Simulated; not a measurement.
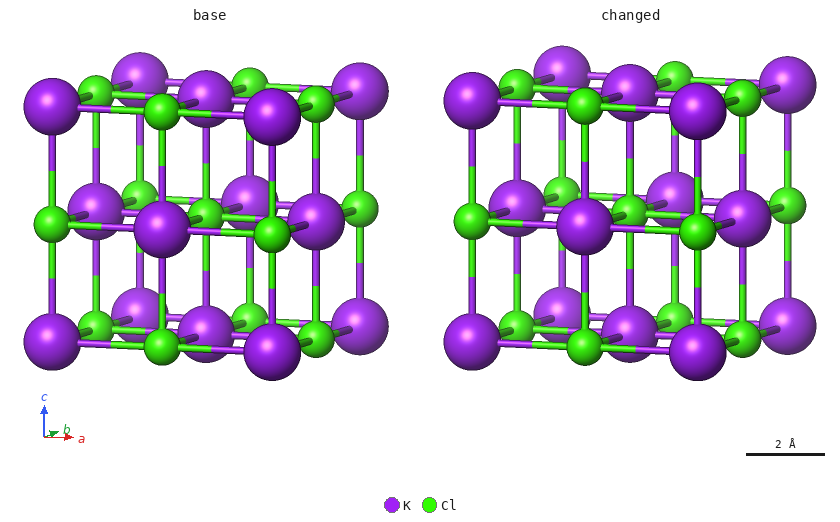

Left: a symmetric starting cell of KCl (made from another compound by putting K in place of Na). Right: the same structure after one change, at the same scale. Style: ball-and-stick. Shown: the conventional cell (4 times the calculation's cell), slightly off an axis. Lengths and directions refer to the drawn axes.

Theory: DFT PBEsol, scalar-relativistic, plane waves, PAW. Set-up: plane-wave cutoff 420 eV; k-point mesh 6 × 6 × 6; occupations gaussian; smearing width 0.02 eV; no spin polarisation.

> What distinguishes the right structure from the left one?

All lengths are scaled by +2.5 % (volume +7.7 %), the atoms keeping their fractional coordinates. No relaxation follows. The starting cell wasn't computed here and needn't be at equilibrium, so the pressure needn't be due to the change alone.

> And its effect?

The pressure is −0.4 GPa (not all of it need come from the change, since the unchanged cell can be under pressure at this level too). All forces vanish by symmetry. Among the bonded contacts that change: Cl–K 3.066 → 3.143 Å. The space group stays Fm-3m (No. 225).

The PBEsol single point behind this (2 atoms in its input) took 1.1 s on one thread (processor not recorded). The program was a development build.
